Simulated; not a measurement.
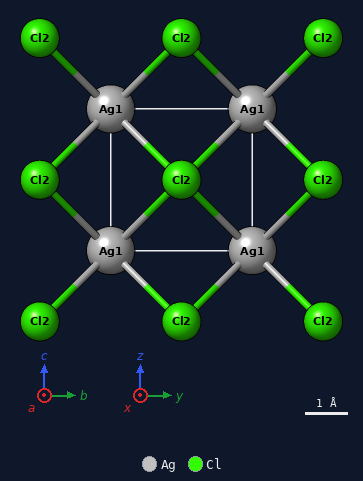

Energy scan for crystalline AgCl (Pm-3m), in which the cell is strained along y alone, with the atoms kept at their fractional coordinates. x, y and z are the Cartesian axes of the input. The picture shows the reference cell. Style: ball-and-stick. Shown: the cell of the calculation, along the a axis.

All numbers below come from DFT r2SCAN, scalar-relativistic, plane waves, PAW. (plane-wave cutoff 500 eV; k-point mesh 8 × 8 × 8; occupations gaussian; smearing width 0.05 eV; no spin polarisation). Energies (free energies at the smearing named) are counted from the cell as listed in its source, which wasn't relaxed.

```
Ag Cl
1.0
     3.43397    0.00000    0.00000
     0.00000    3.43397    0.00000
     0.00000    0.00000    3.43397
Ag Cl
1 1
Cartesian
  0.0000 0.0000 0.0000
  1.7170 1.7170 1.7170
```

What energies does the calculation give (the strain: −0.040, −0.030, −0.020, −0.010, 0.000, 0.010, 0.020, 0.030, 0.035, 0.040)?

Answer.
```csv
strain,energy change (meV/atom)
−0.040,0.3
−0.030,−1.6
−0.020,−2.3
−0.010,−1.7
0.000,0.0
0.010,2.8
0.020,6.6
0.030,11.3
0.035,14.0
0.040,16.9
```

Of the computed points the lowest is at the strain −0.02, −2.3 meV/atom. The end points stand at 0.3 meV/atom (−0.04) and 16.9 meV/atom (0.04). The unrelaxed reference is under a pressure of −1.8 GPa, which tilts the curve. The distortion takes the space group from Pm-3m to P4/mmm. At the strain −0.04 the cell of the drawing goes b 3.434 → 3.297 Å.

The computed profile:

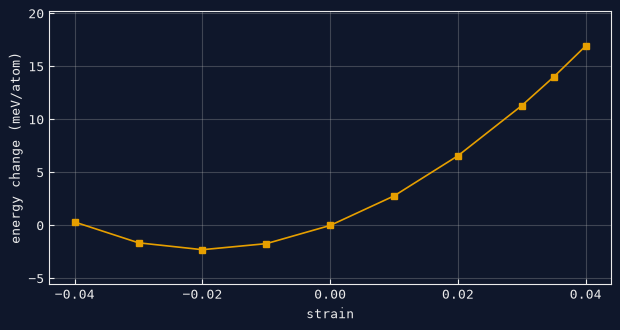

Cost: 10 of the runs behind this (r2SCAN single point; inputs of 2 atoms) took 1.6 to 2.8 s of wall time each (median 2.6 s), on one thread (processor not recorded). The program was a development build.
